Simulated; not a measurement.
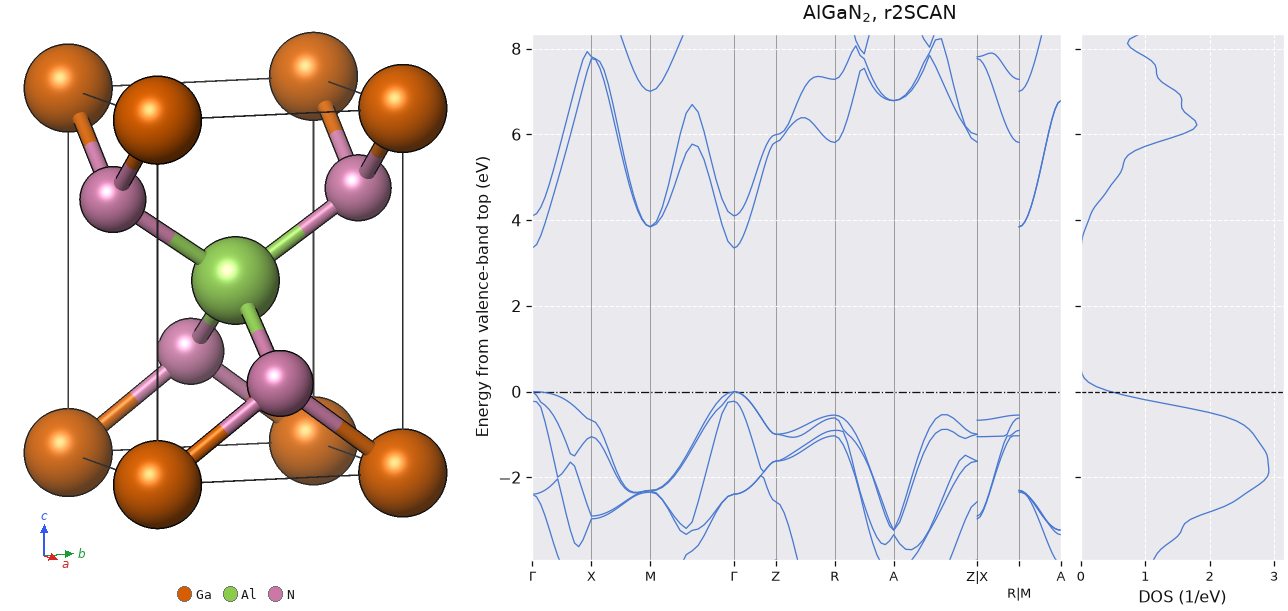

Band structure and density of states of AlGaN2, space group P-4m2 (No. 115), 4 atoms in the cell (a = 3.141 Å, c = 4.424 Å (tetragonal axes)), beside the structure. r2SCAN, built-in PAW, no spin polarisation, no spin-orbit coupling, 9×9×6 k mesh, 500 eV cutoff. Energies are counted from the top of the valence band. The DOS curve is built from the levels of the k mesh with Gaussians 0.55 eV wide, which also blur the band edges; ripples of that width can come from the mesh.

The bands leave a gap. The gap along this path is 3.35 eV and direct: both edges lie at Γ. Two bands meet at the valence-band top at Γ: it is doubly degenerate (spin aside). The top valence band spans 3.2 eV and the lowest conduction band 4.5 eV. The direct gaps are 3.35 eV at Γ, 8.44 eV at X and 6.15 eV at M.

The PAW data sets were made with another functional. LDA, GGA and most meta-GGA functionals understate gaps. The cell comes from a database of computed structures, and whether it is the stable form of this composition wasn't checked.

Cost: the r2SCAN band structure behind this (4 atoms in its input) took 16 s (wall time) on 2 threads of Arm Neoverse V1, with a peak memory of 0.45 GiB. The host was shared, so the time is rough. The program was a development build.
